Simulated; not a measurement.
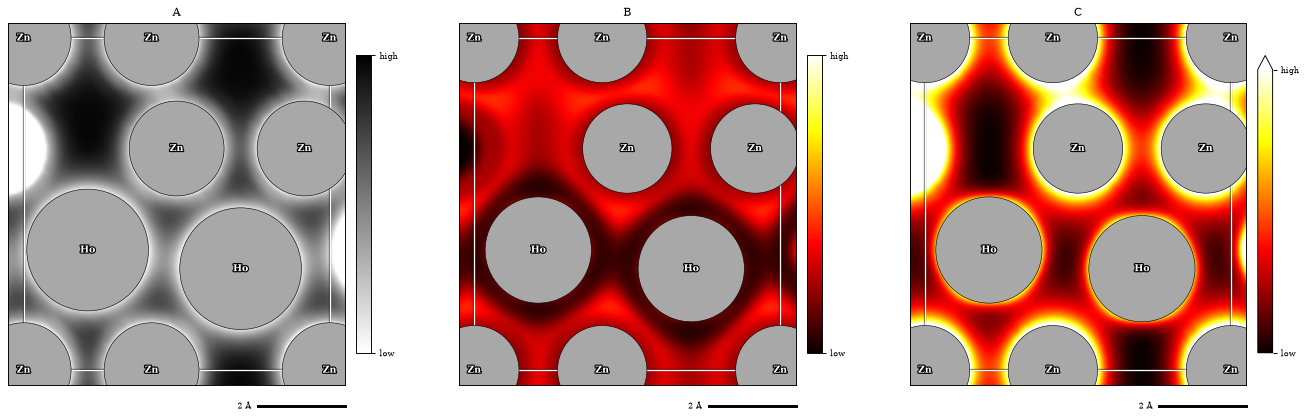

HoZn2: 3 fields on the (100) plane of the conventional cell, with unlabelled colour scales. Grey discs cover the atomic cores.

Space group Imma; computed pressure about 3 GPa in this cell; computed without spin polarisation; Hubbard U of 3.4 eV on Ho f only.

These are results of DFT, PBE+U, PAW, plane waves, scalar-relativistic, not measurements.

### Which field does each panel show? The fields are: electron localisation function, electrostatic potential energy of an electron and valence pseudo-density.

Panel A: electrostatic potential energy of an electron (low next to the atoms, rising into the space between them). Panel B: electron localisation function. Panel C: valence pseudo-density. From the grid: Ho–Zn (3.11 Å): the density is about 0.14 e/Å³ at the midpoint; the ELF is about 0.15 at the midpoint (no shared electron pair shows on this line).

Time and hardware: the run behind this (6 atoms in its input) took 68 s (wall time) on 2 threads of Arm Neoverse V2, with a peak memory of 0.95 GiB. The host was shared, and the program was a development build.
